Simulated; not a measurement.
System: GaP, space group F-43m (No. 216).

The given structure:
```
CELL_PARAMETERS angstrom
0.00000 -2.72525 -2.72525
0.00000 2.72525 -2.72525
5.45050 0.00000 0.00000
ATOMIC_POSITIONS crystal
Ga 0.50000 0.50000 0.50000
Ga 0.00000 0.00000 0.00000
P 0.00000 0.50000 0.25000
P 0.50000 0.00000 0.75000
```

Displacement pattern for amplitude 1 (x, y, z for each atom, in the order of the cell):
```json
{"atom": "Ga1", "x": "0.00", "y": "1.00", "z": "0.00"}
{"atom": "Ga2", "x": "0.00", "y": "-1.00", "z": "0.00"}
{"atom": "P3", "x": "0.00", "y": "0.00", "z": "0.74"}
{"atom": "P4", "x": "0.00", "y": "0.00", "z": "-0.74"}
```

Method: a normal mode of the cell frozen into a crystal at growing amplitude, by plane-wave density functional theory with PAW datasets, free energies less that of the undisturbed cell; scalar-relativistic. Level: LDA, no spin polarisation.

- wave cutoff: 420 eV
- k mesh: 8×8×6
- occupations: Gaussian
- smearing width: 0.05 eV
- k shift: (0, 0, 0) (mesh steps)
- start: as given

The points at mode amplitude −0.09, −0.03, 0.06 and 0.12 follow from computed ones by symmetry.

Describe the result: the energy change and force along the mode against mode amplitude. The mode amplitude takes the values −0.120, −0.090, −0.060, −0.030, 0.000, 0.015, 0.030, 0.045, 0.060, 0.075, 0.090, 0.105, 0.120 Å.

The energy rises on both sides of the starting structure, which is therefore the lowest of these points. The energy change is 49.9 meV/cell at mode amplitude −0.120 Å and 49.9 meV/cell at 0.120 Å; the lowest computed point is at mode amplitude 0.000 Å (0.0 meV/cell), in a single well. The force along the mode falls from 0.83 eV/Å at mode amplitude −0.120 Å to −0.83 eV/Å at 0.120 Å, and changes sign near 0.000 Å. The harmonic force constant k (E = k x²/2 near the start) is 6.94 eV/Å². The phonon wavenumber is 104 cm⁻¹.

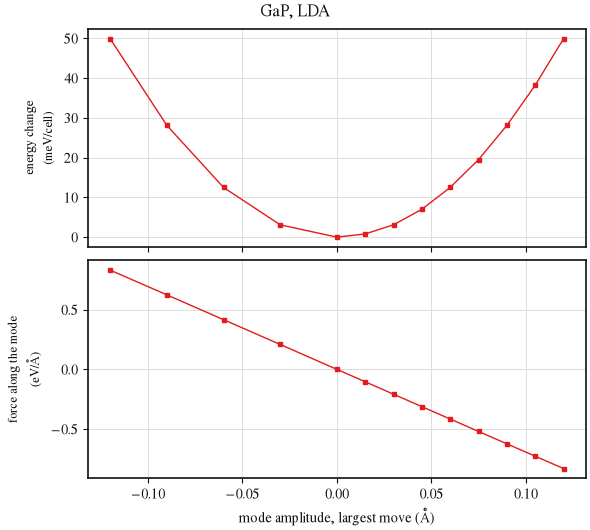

Note: reference crystal is not relaxed.

Cost: 9 of the runs behind this (LDA single point; inputs of 4 atoms) took 3 to 4.3 s of wall time each (median 3.2 s), on 2 threads of Intel Xeon 6975P-C (Granite Rapids). Launch command: `dft run input.yaml --threads 2 --pin off --max-ram 5120MiB --backend cpu --events-out ev --progress --plain --runs-dir out`. The hosts were shared, so the times are rough. The program was a development build.
